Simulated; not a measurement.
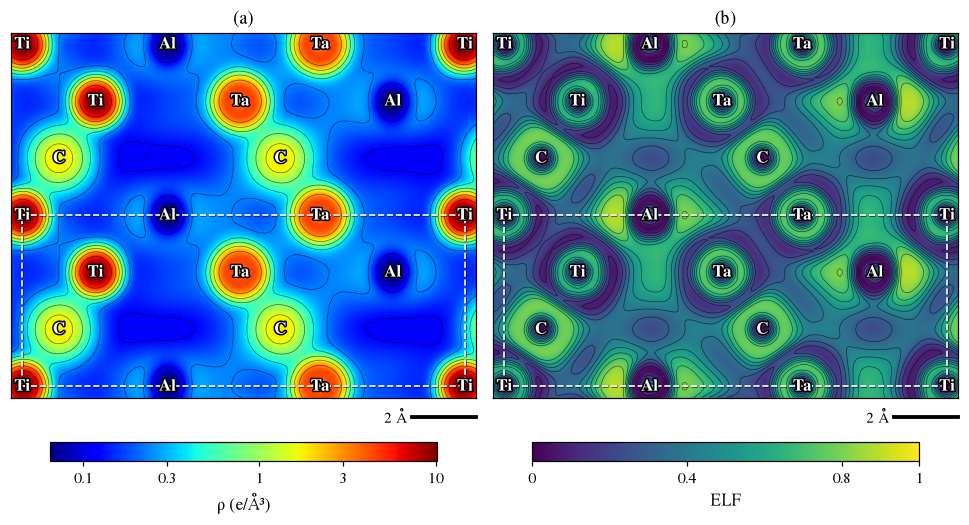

*TaTiAlC. (a) valence charge density (pseudo); (b) electron localisation function on the (110) plane of the conventional cell.*

Space group P-3m1; a structure from a database of computed crystals, not necessarily the ambient phase; computed without spin polarisation.

Method: DFT PBE, scalar-relativistic, plane waves, PAW.

In a PAW calculation such maps are meaningful between the atoms, not at the nuclei.

```
Ti Ta Al C
1.0
     3.08782    0.00000    0.00000
    -1.54391    2.67413    0.00000
     0.00000    0.00000   13.83835
Ti Ta Al C
2 2 2 2
Direct
  0.66667 0.33333 0.91719
  0.33333 0.66667 0.08281
  0.33333 0.66667 0.40956
  0.66667 0.33333 0.59045
  0.33333 0.66667 0.75441
  0.66667 0.33333 0.24560
  0.00000 0.00000 0.50000
  0.00000 0.00000 0.00000
```

Question: What does the map show?

Answer: Atoms in the plane: Ti, Ta, Al and C. Ti–C (2.12 Å): ρ at the midpoint is about 0.55 e/Å³; the ELF peaks at about 0.80 in the valence shell of C, 0.7 Å from its nucleus, and is about 0.25 at the midpoint. Ta–C (2.18 Å): ρ at the midpoint is about 0.63 e/Å³; the ELF peaks at about 0.75 in the valence shell of C, 0.7 Å from its nucleus, and is about 0.25 at the midpoint. Ti–Al (2.87 Å): ρ at the midpoint is about 0.2 e/Å³; the ELF is about 0.45 at the midpoint. Ta–Al (2.89 Å): ρ is about 0.24 e/Å³ halfway; the ELF is about 0.40 at the midpoint. Ti–Ti (2.90 Å): the density is about 0.23 e/Å³ at the midpoint; the ELF is about 0.20 at the midpoint (no localised pair shows between them). Between the atoms the lowest density in this plane is 0.11 e/Å³. The features right at Ti and Ta lie inside the PAW spheres, where the map follows smoothed inner orbitals and isn't to be read closely.

Cost: the PBE single point behind this (8 atoms in its input) took 48 s of wall time on one thread of Intel Xeon at 2.5 GHz (Skylake/Cascade Lake), with a peak memory of 0.55 GiB. Launch command: `dft run input.yaml --threads 1 --pin off --max-ram 2560MiB --backend cpu --events-out ev --progress --plain --runs-dir out`. The host was shared, so the time is rough. The program was a development build.
